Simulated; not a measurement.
System: Al₂Pt (space group Fm-3m).

Calculation: all-electron LAPW DFT, no spin polarisation; energies at scaled volumes of the given cell, shape and fractions fixed, counted from the fit's minimum, third-order Birch-Murnaghan fit. All runs: no spin polarisation.

| setting | value |
| --- | --- |
| k mesh | 8×8×8 |
| occupations | Fermi–Dirac |
| smearing width | 0.05 eV |
| potentials | all electron LAPW, scalar relativistic |

Describe the result: the energy against volume, with one curve for each functional. The cases: PBEsol; LDA; r2SCAN.

The fitted equilibrium volumes, smallest first, are LDA 16.714, PBEsol 17.085, r2SCAN 17.164 Å³/atom. The fitted bulk moduli, smallest first, are PBEsol 138.3, r2SCAN 141.2, LDA 145.3 GPa.

PBEsol:
```json
{"volume (Å³/atom)": "16.17", "energy (meV/atom)": "23.37"}
{"volume (Å³/atom)": "16.51", "energy (meV/atom)": "8.75"}
{"volume (Å³/atom)": "16.86", "energy (meV/atom)": "1.33"}
{"volume (Å³/atom)": "17.20", "energy (meV/atom)": "0.34"}
{"volume (Å³/atom)": "17.55", "energy (meV/atom)": "5.13"}
{"volume (Å³/atom)": "17.89", "energy (meV/atom)": "15.07"}
{"volume (Å³/atom)": "18.23", "energy (meV/atom)": "29.65"}
```

LDA:
```json
{"volume (Å³/atom)": "16.17", "energy (meV/atom)": "8.53"}
{"volume (Å³/atom)": "16.51", "energy (meV/atom)": "1.10"}
{"volume (Å³/atom)": "16.86", "energy (meV/atom)": "0.56"}
{"volume (Å³/atom)": "17.20", "energy (meV/atom)": "6.14"}
{"volume (Å³/atom)": "17.55", "energy (meV/atom)": "17.17"}
{"volume (Å³/atom)": "17.89", "energy (meV/atom)": "33.10"}
{"volume (Å³/atom)": "18.23", "energy (meV/atom)": "53.38"}
```

r2SCAN:
```json
{"volume (Å³/atom)": "16.17", "energy (meV/atom)": "28.30"}
{"volume (Å³/atom)": "16.51", "energy (meV/atom)": "11.64"}
{"volume (Å³/atom)": "16.86", "energy (meV/atom)": "2.50"}
{"volume (Å³/atom)": "17.20", "energy (meV/atom)": "0.04"}
{"volume (Å³/atom)": "17.55", "energy (meV/atom)": "3.59"}
{"volume (Å³/atom)": "17.89", "energy (meV/atom)": "12.54"}
{"volume (Å³/atom)": "18.23", "energy (meV/atom)": "26.33"}
```

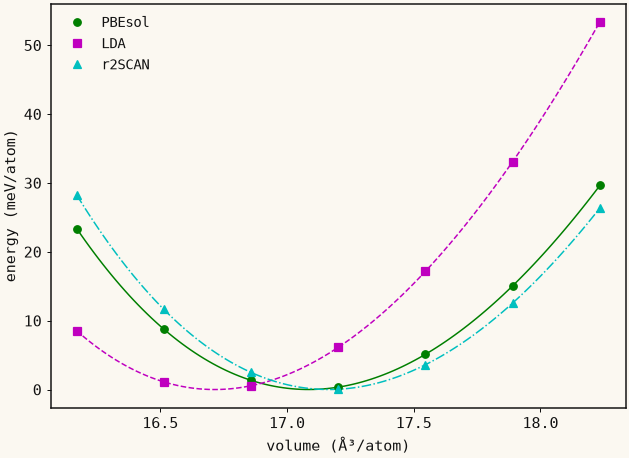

Caveats: spin-orbit coupling left out, heavy elements.

Wall-clock times with 3 atoms in the input: PBEsol equation of state, 51 s; LDA equation of state, 52 s; r2SCAN equation of state, 64 s. They ran on 2 threads of Arm Neoverse V1. The times give a sense of scale, and aren't a controlled comparison. The hosts were shared, so the times are rough. The program was a development build.
